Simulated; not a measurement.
## AlN: 7 runs along one coordinate

System: AlN (P1, 4 atoms in the cell).
Method: DFT r2SCAN, scalar-relativistic, plane waves, PAW, no spin polarisation.

The 7 runs differ only in the geometry, by a shift of atoms along one path in a fixed cell. The shift s is measured from run 4: Al2 moves along the Cartesian direction (0.58, 0.58, 0.58), and Al1 with it in fixed proportion. The structure derives from an entry of the Crystallography Open Database.

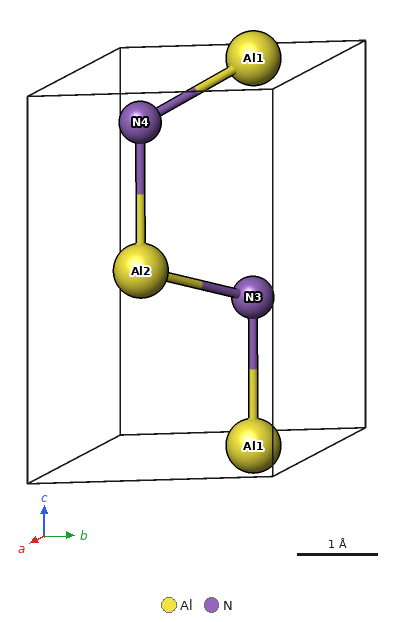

Figure 1. The structure of run 4 (ball-and-stick view of the cell of the calculation, seen slightly off an axis; atoms are numbered from 1 in the order of the input). An atom can appear more than once, as a periodic image.

**Input of run 4**
```yaml
crystal:
  lattice:
    - [3.1110021516, 0.0, 0.0]
    - [-1.5555010758, 2.6942068945, 0.0]
    - [0.0, 0.0, 4.978]
  atoms:
    - { symbol: Al, position: [0.3406515829, 0.6720239972, 0.0028995092] }
    - { symbol: Al, position: [0.6739849162, 0.3386906638, 0.5028995092] }
    - { symbol: "N", position: [0.3333333333, 0.6666666667, 0.385] }
    - { symbol: "N", position: [0.6666666667, 0.3333333333, 0.885] }
basis:
  ecutwfc: 500
kpoints:
  mp_grid: { grid: [12, 12, 6] }
hamiltonian:
  xc: r2scan
scf:
  occupations: { method: gaussian, width: 0.05 }
output:
  forces: true
  stress: true
  eigenvalues: true
```

Command:
```bash
dft run input.yaml --threads 1 --pin off --max-ram 2560MiB --backend cpu --events-out ev --progress --plain --runs-dir out
```

Run 6 differs from it as follows:
```diff
-    - { symbol: Al, position: [0.3406515829, 0.6720239972, 0.0028995092] }
-    - { symbol: Al, position: [0.6739849162, 0.3386906638, 0.5028995092] }
+    - { symbol: Al, position: [0.355288082, 0.6827386581, 0.0086985276] }
+    - { symbol: Al, position: [0.6886214153, 0.3494053248, 0.5086985276] }
```

**Results, with one run withheld**

```csv
run,shift s of Al2 (Å),"free energy per atom, from the lowest run given (meV)",pressure (GPa),gap on the mesh (eV),force along the path (eV/Å)
1,−0.1250,43.41,0.70,4.58,3.411
2,−0.0750,11.33,−0.29,4.69,1.747
3,−0.0500,2.87,−0.53,4.75,0.969
4,0.0000,0.00,−0.52,4.84,−0.489
5,0.0250,5.21,−0.29,4.86,−1.173
6,0.0500,?,?,?,?
7,0.0625,20.81,0.31,4.85,−2.144
```

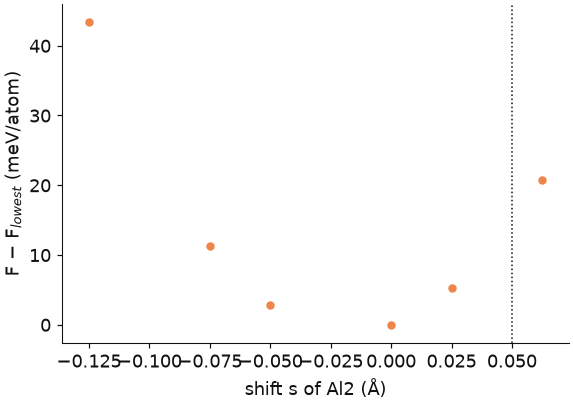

Figure 2. Free energy per atom of the runs given; the dotted line marks run 6.

What should run 6 give?

A cubic polynomial in the coordinate, fitted to the 6 runs given, misses them by at most 0.01 meV per atom. With x = s + 0.0271, it reads F = −0.72325 − 71.297 x + 3668.1 x² − 2125.9 x³ (meV per atom). At run 6 it gives 14.61 meV per atom, and the run itself gives 14.60. The slope of the fit gives a force −dF/ds of −1.826 eV/Å along the path (summed over the atoms that move), and the printed forces give −1.827 eV/Å. The fit has its minimum at s = −0.0173 Å. The gap on the mesh lies between 4.58 eV (run 1) and 4.86 eV (run 5); run 6 has 4.86 eV. These are gaps of this functional on this mesh, which can miss the band edges; they aren't the measured gap.

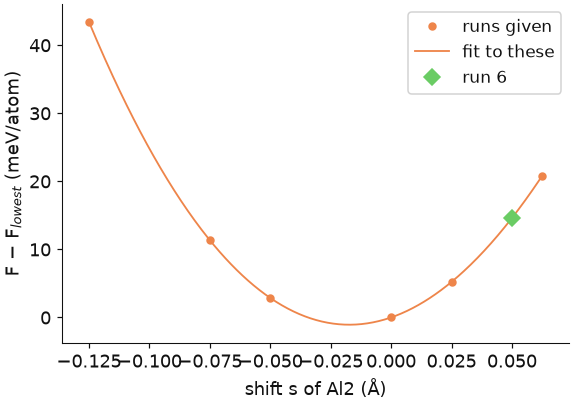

Figure 3. The fit and the withheld run.

**Output, shortened to warnings, some set-up lines, iterations and results (run 6)**
```
Basis set: ecut = 500 eV, 1087 PW (Γ), exchange–correlation on 96×96×160 points (64 copies of the dense FFT grid, shifted against one another)
Symmetry: 1 space group operations
k-points: 436 of 864 (time reversal used)
Initial density: superposition of atomic densities (neutral atoms: chi_scale 0, normalization atom), corrected by the library's trained network
[...]
SCF iter   1: F=—  HF=-1856.763893 eV  |F-HF|=—  |Δ(HF+E_count)|=         —  Δρ=6.57e-3  dr2=1.78e-2  dr2_τ=3.14e-1  ethr=1.77e-3  ⟨swp⟩=5.7  Hψ=34826  notcnv=0
SCF iter   2: F=—  HF=-1856.905603 eV  |F-HF|=—  |Δ(HF+E_count)|=   1.42e-1  Δρ=4.51e-3  dr2=3.82e-3  dr2_τ=3.00e-4  ethr=1.11e-4  ⟨swp⟩=2.5  Hψ=14260  notcnv=0
SCF iter   3: F=—  HF=-1856.905292 eV  |F-HF|=—  |Δ(HF+E_count)|=   3.12e-4  Δρ=6.98e-4  dr2=1.49e-4  dr2_τ=5.98e-5  ethr=2.39e-5  ⟨swp⟩=1.1  Hψ=5282  notcnv=0
SCF iter   4: F=—  HF=-1856.905279 eV  |F-HF|=—  |Δ(HF+E_count)|=   1.29e-5  Δρ=1.91e-4  dr2=1.60e-5  dr2_τ=9.41e-7  ethr=9.30e-7  ⟨swp⟩=2.0  Hψ=8199  notcnv=0
SCF iter   5: F=—  HF=-1856.905274 eV  |F-HF|=—  |Δ(HF+E_count)|=   4.57e-6  Δρ=4.39e-5  dr2=9.41e-7  dr2_τ=9.78e-8  ethr=1.00e-7  ⟨swp⟩=2.0  Hψ=8515  notcnv=0
SCF iter   6: F=—  HF=-1856.905274 eV  |F-HF|=—  |Δ(HF+E_count)|=   3.77e-8  Δρ=1.96e-5  dr2=1.91e-7  dr2_τ=3.63e-9  ethr=6.25e-10  ⟨swp⟩=5.1  Hψ=27065  notcnv=0
SCF iter   7: F=-1856.905274 eV  HF=-1856.905274 eV  |F-HF|=9.35e-9  |Δ(HF+E_count)|=   1.65e-8  Δρ=5.90e-6  dr2=1.72e-8  dr2_τ=4.74e-10  ethr=6.25e-10  ⟨swp⟩=4.0  Hψ=16543  …
SCF 1 converged in 7 iterations: F = -1856.905274 eV  dr2 = 1.72e-8
SCF converged after 7 iterations
Free energy (F): -1856.905274 eV
Harris-Foulkes:  -1856.905274 eV  (|F-HF|=9.35e-9)
Internal energy: -1856.905274 eV  (E = F + TS)
E sigma→0 (E₀):  -1856.905274 eV
Fermi energy:    9.309527 eV
--- Per-component energies (eV) ---
  E_band       = 22.769936
  E_kinetic    = 321.250122
  E_local      = -449.595593  (includes V_loc(G=0)·N_el)
  E_nonlocal   = 108.560078
  E_hartree    = 157.615853
  E_xc         = -197.770964
  E_vxc        = -238.417469  (∫ρ·V_xc dr)
  E_paw        = -1204.938788  (= ΣΔE_a)
  E_vpaw       = -47.059543  (= ΣTr[D̂ρ^β])
  E_aug_tail   = 0.000038  (compensation charges beyond the density's cutoff)
  E_vtau       = 12.803464  (kinetic-family band-sum trace: ∫τ·v_τ [+ j·A + Jᵃ·Aᵃ] dr)
  E_ewald      = -591.846675
  E_core_change = -0.179345  (= ΣΔE_core)
  E_smearing   = -0.000000  (= −TS)
  E_closure    = -0.000000  (closes the sum)
  Σ components = -1856.905274   (vs F -1856.905274, Δ=0.00e0)
--- Forces (eV/Å), atoms counted from 1 ---
  atom   1  Al    -0.54042605    -0.63006617    -0.32461555
  atom   2  Al    -0.71997129    -0.63028093    -0.31922888
  atom   3  N      0.72047293     0.63027051     0.31912630
  atom   4  N      0.53992667     0.63007892     0.32495425
  max |Σ_I F_I| component: 2.36e-4 eV/Å
--- Stress (GPa, compression-positive) ---
       -1.188220       0.252340      -1.742219
        0.252436      -1.192535      -1.742085
       -1.742287      -1.742060       2.609460
  P = ⅓ Tr σ = 0.0762 GPa (0.762 kbar)
```

Run times: 7 timed runs behind this (r2SCAN single point; inputs of 4 atoms) took 33 to 39 s of wall time each (median 35 s), on one thread of Intel Xeon at 2.7 GHz. The hosts were shared, so the times are rough. The program was a development build.
